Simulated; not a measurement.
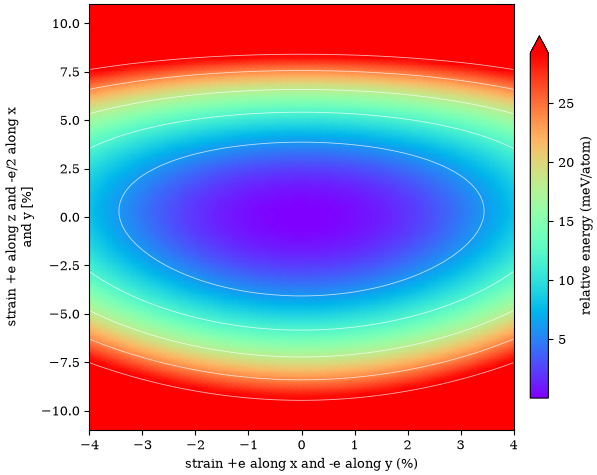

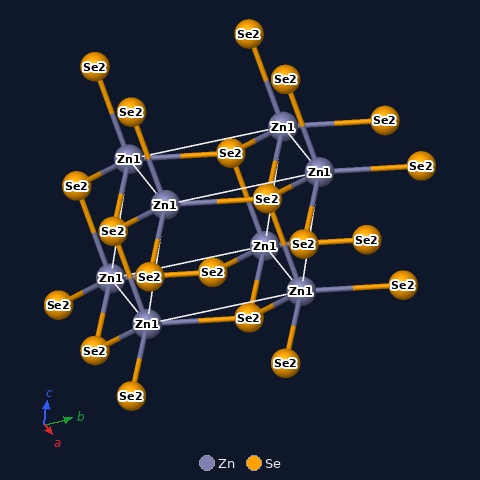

Energy landscape of ZnSe (F-43m, No. 216; 2 atoms in the cell). The energy is mapped over two homogeneous strains. The first coordinate is: strain +e along x and -e along y; the second: strain +e along z and -e/2 along x and y. Nothing is relaxed (symmetry fixes all fractional coordinates). The scan uses a 7 × 7 grid; 28 points were computed and 21 follow by symmetry. Points are written as (first, second). Energies are in meV/atom, from the lowest grid point. Theory: DFT PBE, scalar-relativistic, plane waves, PAW. Settings: cutoff 520 eV, k-mesh 8×8×8, gaussian smearing 0.05 eV, no spin polarisation.

In the figure: a smooth colour map with a few white contour lines, one colour for all values above the top of the scale. Between grid points the surface is interpolated. The second picture is the structure at the lowest point

Question: Summarise what can be read from the map.

Answer: The lowest grid point is at (0.00 %, 0.0 %). No other kind of well shows on this grid. The highest grid point, (−4.00 %, 11.0 %), lies 57.3 meV/atom above the lowest. Round the minimum the two coordinates are nearly uncoupled. The gap on the k-mesh is 1.2 eV at the lowest point and runs from 0.7 to 1.2 eV over the map.

Time for the 28 points that were run: 10 min on 1 thread of Arm Neoverse N1, on a shared host.

PAW datasets: the set soft_1.
